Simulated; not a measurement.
The calculation's input:

```
crystal:
  lattice:
    - [-6.6449050358, 0.0, 0.0]
    - [0.0, 6.6449050358, 0.0]
    - [3.3224525179, -3.3224525179, -9.0224221558]
  atoms:
    - { symbol: Nb, position: [0.0, 0.0, 0.0] }
    - { symbol: Hf, position: [0.3333201061, 0.3333201061, 0.6666402123] }
    - { symbol: Hf, position: [0.6666798939, 0.6666798939, 0.3333597877] }
    - { symbol: Hf, position: [0.25, 0.75, 0.5] }
    - { symbol: Hf, position: [0.581734019, 0.081734019, 0.1634680381] }
    - { symbol: Hf, position: [0.918265981, 0.418265981, 0.8365319619] }
    - { symbol: Si, position: [0.75, 0.25, 0.5] }
    - { symbol: Si, position: [0.0836403539, 0.5836403539, 0.1672807078] }
    - { symbol: Si, position: [0.4163596461, 0.9163596461, 0.8327192922] }
    - { symbol: Si, position: [0.8342199919, 0.8342199919, 0.6684399838] }
    - { symbol: Si, position: [0.1657800081, 0.1657800081, 0.3315600162] }
    - { symbol: Si, position: [0.5, 0.5, 1.0] }
    - { symbol: O, position: [0.8959640748, 0.7142380336, 0.7919281497] }
    - { symbol: O, position: [0.2260948272, 0.0421248824, 0.4521896544] }
    - { symbol: O, position: [0.5604633607, 0.3766801889, 0.1209267213] }
    - { symbol: O, position: [0.6267148142, 0.3105802552, 0.6211605103] }
    - { symbol: O, position: [0.9600180463, 0.6442276756, 0.2884553512] }
    - { symbol: O, position: [0.293524264, 0.9767993117, 0.9535986234] }
    - { symbol: O, position: [0.9944456961, 0.3105802552, 0.6211605103] }
    - { symbol: O, position: [0.3284373049, 0.6442276756, 0.2884553512] }
    - { symbol: O, position: [0.6600743594, 0.9767993117, 0.9535986234] }
    - { symbol: O, position: [0.2260948272, 0.4100647721, 0.4521896544] }
    - { symbol: O, position: [0.5604633607, 0.7442465324, 0.1209267213] }
    - { symbol: O, position: [0.8959640748, 0.0776901161, 0.7919281497] }
    - { symbol: O, position: [0.9578751176, 0.7739051728, 0.5478103456] }
    - { symbol: O, position: [0.2857619664, 0.1040359252, 0.2080718503] }
    - { symbol: O, position: [0.6233198111, 0.4395366393, 0.8790732787] }
    - { symbol: O, position: [0.6894197448, 0.3732851858, 0.3788394897] }
    - { symbol: O, position: [0.0232006883, 0.706475736, 0.0464013766] }
    - { symbol: O, position: [0.3557723244, 0.0399819537, 0.7115446488] }
    - { symbol: O, position: [0.6894197448, 0.0055543039, 0.3788394897] }
    - { symbol: O, position: [0.0232006883, 0.3399256406, 0.0464013766] }
    - { symbol: O, position: [0.3557723244, 0.6715626951, 0.7115446488] }
    - { symbol: O, position: [0.9223098839, 0.1040359252, 0.2080718503] }
    - { symbol: O, position: [0.2557534676, 0.4395366393, 0.8790732787] }
    - { symbol: O, position: [0.5899352279, 0.7739051728, 0.5478103456] }
  host:
    lattice:
      - [-3.3224525179, 3.3224525179, 3.0074740519]
      - [3.3224525179, -3.3224525179, 3.0074740519]
      - [3.3224525179, 3.3224525179, -3.0074740519]
    atoms:
      - { symbol: Hf, position: [0.0, 0.0, 0.0] }
      - { symbol: Hf, position: [0.75, 0.25, 0.5] }
      - { symbol: Si, position: [0.25, 0.75, 0.5] }
      - { symbol: Si, position: [0.5, 0.5, 0.0] }
      - { symbol: O, position: [0.1347298441, 0.3189389216, 0.8157909225] }
      - { symbol: O, position: [0.0689389216, 0.7531479991, 0.6842090775] }
      - { symbol: O, position: [0.0689389216, 0.3847298441, 0.3157909225] }
      - { symbol: O, position: [0.5031479991, 0.3189389216, 0.1842090775] }
      - { symbol: O, position: [0.6810610784, 0.4968520009, 0.8157909225] }
      - { symbol: O, position: [0.6152701559, 0.9310610784, 0.6842090775] }
      - { symbol: O, position: [0.2468520009, 0.9310610784, 0.3157909225] }
      - { symbol: O, position: [0.6810610784, 0.8652701559, 0.1842090775] }
total_charge: 1
basis:
  ecutwfc: 420
  xc_grid: 2
kpoints:
  mp_grid: { grid: [2, 2, 2], shift: [0.0, 0.0, 0.0] }
hamiltonian:
  xc: pbe
scf:
  occupations: { method: gaussian, width: 0.02 }
output:
  forces: true
  stress: false
  eigenvalues: true
  charged_corrections:
    defect_position: [0.0, 0.0, 0.0]
    epsilon: [[12.6894, 0.0, 0.0], [0.0, 12.6894, 0.0], [0.0, 0.0, 12.4844]]
  write_density: true
  write_potential: true
  elf: true
  volumetric_format: npy
relax:
  adjacent_minimum: "off"
  f_tol: 0.03
  max_steps: 40
```

Command:

```sh
dft run input.yaml --threads 8 --pin off --max-ram 16384MiB --backend cpu --events-out ev --progress --plain --runs-dir out
```

The fields are those of the run's last geometry, not of the input's.

Theory: DFT PBE, scalar-relativistic, plane waves, PAW.

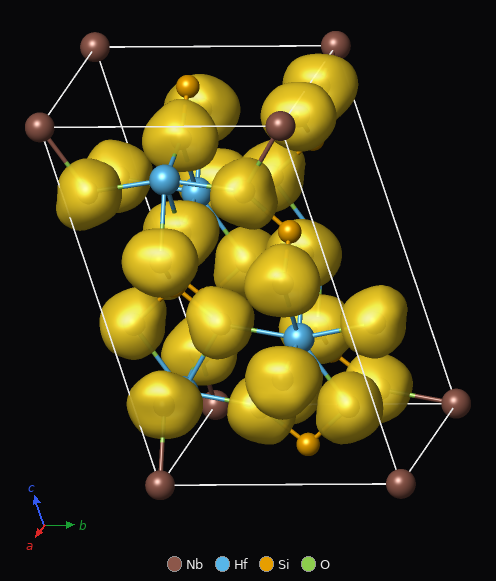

Hf$_{5}$NbSi$_{6}$O$_{24}$ (cell charge +1, with a compensating background) (cell with a defect). Isosurface of the electron localisation function at 0.6 (yellow), seen at an oblique angle. Only the valence region is drawn (cores and ρ < 0.01 e/Å³ removed). Sticks mark near contacts.

In a PAW calculation such maps are meaningful between the atoms, not at the nuclei.

Describe the localisation domains.

At this value the surface marks out 24 regions on O in which the atom's valence shell and bonds are merged, counted in one cell of 36 atoms. Regions shared between cells count once.

Values along some short contacts:
Si–O (1.63 Å): the ELF peaks at about 0.85 between the atoms: a polar covalent bond. Nb–O (2.11 Å): the ELF peaks at about 0.85 in the valence shell of O, 0.6 Å from its nucleus, and drops to about 0.20 between the two atoms; no localised pair shows between them.

Metal or insulator at this level of theory?

It is gapped, with a Kohn–Sham gap of 2.6 eV at the computed k-points, an upper bound to the gap of this method.

Cost: the PBE relaxation behind this (36 atoms in its input) took 20 s of wall time on 8 threads of Arm Neoverse V2, with a peak memory of 1.6 GiB. The machine was shared, and the program was a development build.
